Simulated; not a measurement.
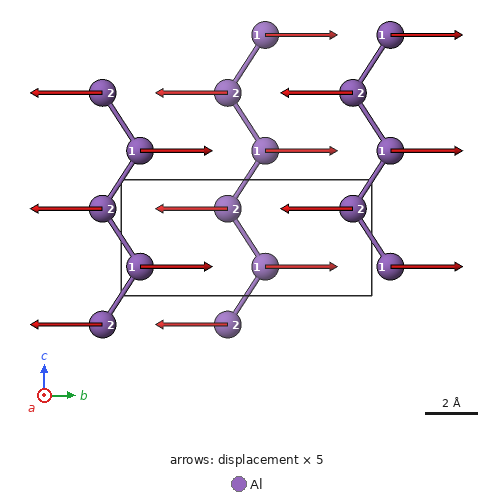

A relaxation of a crystal of Al (set up in Cmcm) (coarse preliminary run). The starting structure is drawn; red arrows show the displacements (the part carried along by the change of the cell is left out), 5 times their true length.

A ball-and-stick model of the conventional cell (2 times the calculation's cell), repeated 1 × 1 × 2 with one cell outlined, seen along the a axis. Lengths and directions refer to the drawn axes.

Case: 4 of 4 Li taken out, relaxed.

Computed with an electronic-structure code, DFT r2SCAN, scalar-relativistic, plane waves, PAW. Settings: plane-wave cutoff 500 eV; k-point mesh 4 × 4 × 4; occupations gaussian; smearing width 0.1 eV; no spin polarisation; cell and atoms relaxed; force threshold 0.0325 eV/Å; at most 70 steps.

What happened in the run?

The largest moves relative to the cell, 0.56 Å, are those of Al1 and Al2. Al1 goes along +b. The volume changes by −60.5 %, with a 4.621 → 3.523 Å (−23.8 %), b 9.639 → 6.159 Å (−36.1 %), c 4.460 → 3.617 Å (−18.9 %). Some distances before and after: Al1–Al2 4.659 → 2.728 Å, Al1–Al2 (another image) 2.656 → 2.731 Å. New near contacts form: Al1–Al2 (4.66 → 2.73 Å). Bond angles that change, for instance: Al2–Al1–Al2 114.2° → 82.9°. The space group, which depends on the tolerance, stays Cmcm (No. 63). The energy falls by 1429 meV per atom in 11 accepted moves (12 points after the start). The largest force component goes from 0.2 to 0.0046 eV/Å. The pressure goes from −3.06 to 0.04 GPa. The SCF was repeated once at an unchanged geometry on a basis and grid sized afresh for the cell, which shifted the energy by 0.4 meV per atom at most.

The r2SCAN cell relaxation behind this (2 atoms in its input) took 22 s on 2 threads of Arm Neoverse V2, with a peak memory of 0.55 GiB. Launch command: `dft run input.yaml --threads 2 --pin off --max-ram 5120MiB --backend cpu --events-out ev --progress --plain --runs-dir out`. The host was shared, so the time is rough. The program was a development build.
